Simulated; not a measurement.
System: ZnSe, space group F-43m (No. 216).

Starting cell:
```
CELL_PARAMETERS angstrom
0.00000 2.86592 2.86592
2.86592 0.00000 2.86592
2.86592 2.86592 0.00000
ATOMIC_POSITIONS crystal
Zn 0.00000 0.00000 0.00000
Se 0.75000 0.75000 0.75000
```

Method: deformation of a crystal at fixed volume, lengths along the axis scaled against those across it, fractional coordinates fixed, by plane-wave density functional theory with PAW datasets, free energies less that of the undisturbed cell, pressure positive in compression; scalar-relativistic. Level: PBE, no spin polarisation.

wave cutoff 420 eV; k mesh 10×10×10; occupations Gaussian; smearing width 0.05 eV; k shift (0, 0, 0) (mesh steps); start relaxed; path tetragonal; axis direction (0, 0, 1) (Cartesian unit vector).

Predict the energy change and pressure against relative axial ratio. The relative axial ratio takes the values 0.650, 0.707, 0.780, 0.850, 0.920, 0.960, 1.000, 1.050, 1.100, 1.200, 1.300, 1.414, 1.500.

The energy change is 202 meV/atom at relative axial ratio 0.650 and 418 meV/atom at 1.500; the lowest computed point is at relative axial ratio 1.000 (0 meV/atom), and no other minimum shows. The pressure goes from −3.276 GPa at relative axial ratio 0.650 to −1.174 GPa at 1.500, not monotonically, with a high of 0.030 GPa at 1.000.

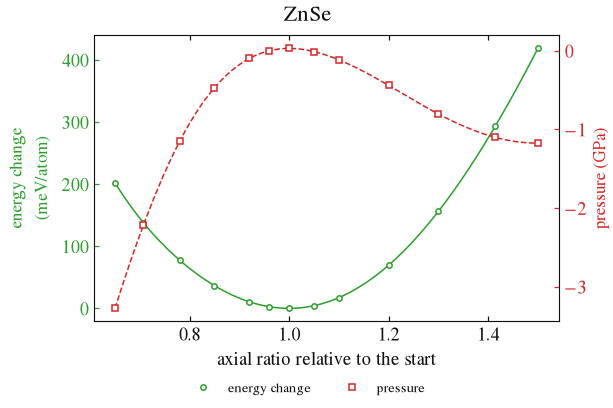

Keep in mind: gap closes along the scan on a mesh chosen for the insulator.

Time and hardware: 13 of the runs behind this (PBE single point; inputs of 2 atoms) needed 1.4 to 2.5 s of wall time each (median 2.3 s), on one thread of AMD EPYC 9R45 (Zen 5). Launch command: `dft run input.yaml --threads 1 --pin off --max-ram 2560MiB --backend cpu --events-out ev --progress --plain --runs-dir out`. The hosts were shared, and the program was a development build.
